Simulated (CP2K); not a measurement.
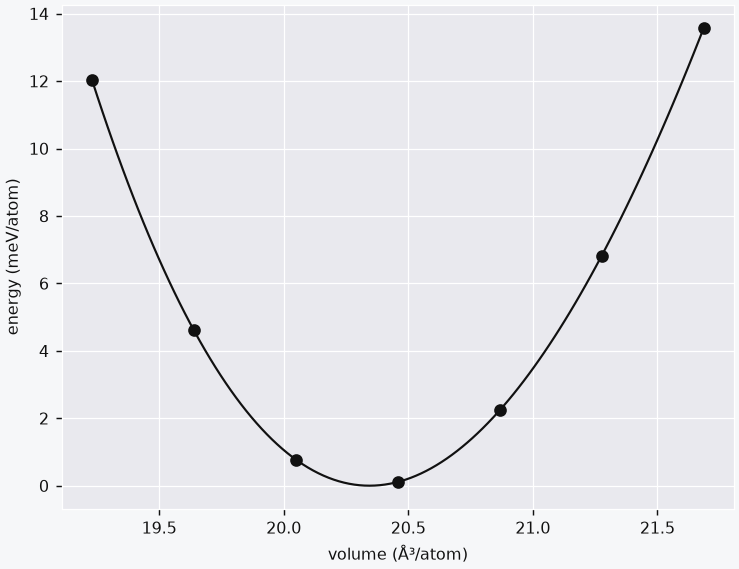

The figure shows the energy against volume.

How it was computed, with CP2K 2026.2: DFT in Gaussian orbitals with a plane-wave density, no spin polarisation; energies at scaled volumes of the given cell, shape and fractions fixed, counted from the fit's minimum, third-order Birch-Murnaghan fit. Level: PBEsol.

For which of these solids was it computed?
A. PbI₂, P-3m1 (No. 164)
B. AgCl, Fm-3m (No. 225)
C. MgB₂, P6/mmm (No. 191)
D. BN, P6_3/mmc (No. 194)

B, AgCl: energy from 0.11 meV/atom to 13.57 meV/atom, V0 20.34 Å³/atom, B0 56.2 GPa. The others give: PbI₂, energy from 0.02 meV/atom to 41.49 meV/atom, V0 43.55 Å³/atom, B0 26.1 GPa; BN, energy from −0.02 meV/atom to 44.00 meV/atom, V0 9.124 Å³/atom, B0 238 GPa; MgB₂, energy from 0.17 meV/atom to 18.33 meV/atom, V0 9.62 Å³/atom, B0 152 GPa.

For BN, limits of the calculation: the atomic fractions, and in a volume scan the shape, are frozen while scaling, which makes layered, chain and framework solids too stiff.

For MgB₂, limits of the calculation: the atomic fractions, and in a volume scan the shape, are frozen while scaling, which makes layered, chain and framework solids too stiff.

For PbI₂, limits of the calculation: spin-orbit coupling left out, heavy elements; the atomic fractions, and in a volume scan the shape, are frozen while scaling, which makes layered, chain and framework solids too stiff.

Time and hardware: 4 timed runs behind this (PBEsol equation of state; inputs of 2 to 4 atoms) took 1.9 to 8 min of wall time each, on 1 to 4 threads of various Arm Neoverse and Intel Xeon processors. The hosts were shared with other jobs.
